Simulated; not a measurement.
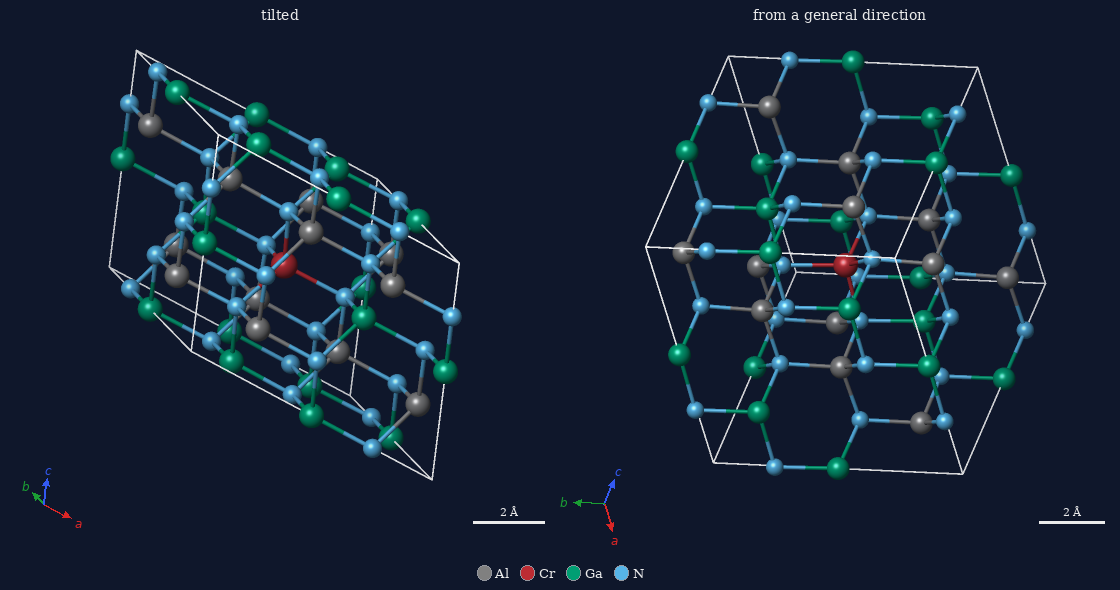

Ball-and-stick representation of a periodic structure, projected slightly off an axis and from a general direction. One supercell is framed, with atoms on its boundary repeated. The host is AlGaN$_{2}$, in a cell of 32 sites, and the cell is neutral.

Spot the defect.

Chromium on a gallium site (a substitutional impurity). It is bonded to four N in a tetrahedral arrangement at about 2.0 Å.

The numbers come from DFT PBE, scalar-relativistic, plane waves, PAW, using a kinetic-energy cutoff of 420 eV, a 4×4×4 grid in reciprocal space, Gaussian smearing of 0.01 eV, collinear spins.

Is the defect magnetic?

Yes, a net moment of 3.0 μB per cell in this solution.

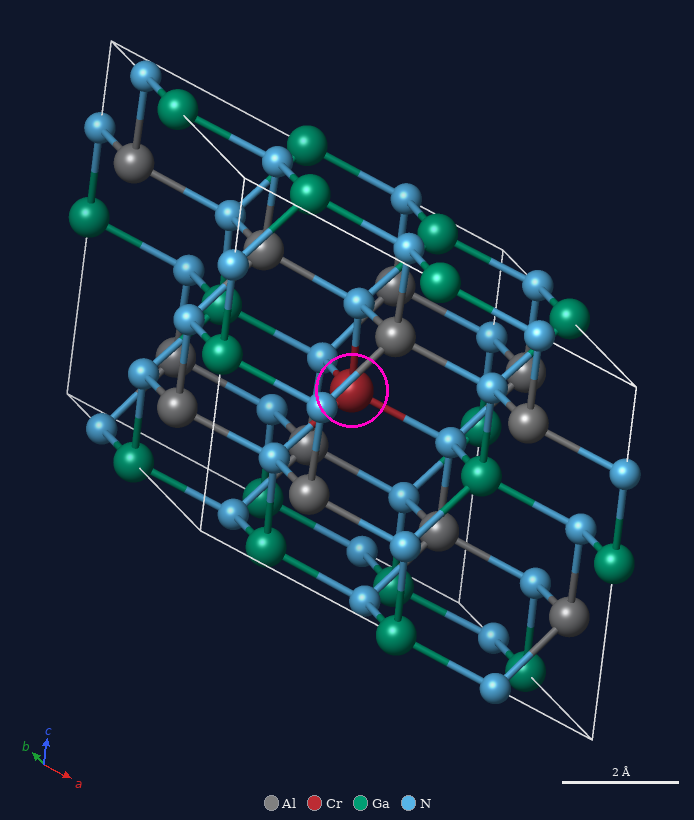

The same cell with a ring at the defect's site.

The atoms were relaxed in the host's cell with the program, DFT PBE, scalar-relativistic, plane waves, PAW.

Timing: the PBE relaxation behind this (32 atoms in its input) took 4.6 min of wall time on 4 threads of Arm Neoverse V1, with a peak memory of 1.8 GiB. The machine was shared, and the program was a development build.
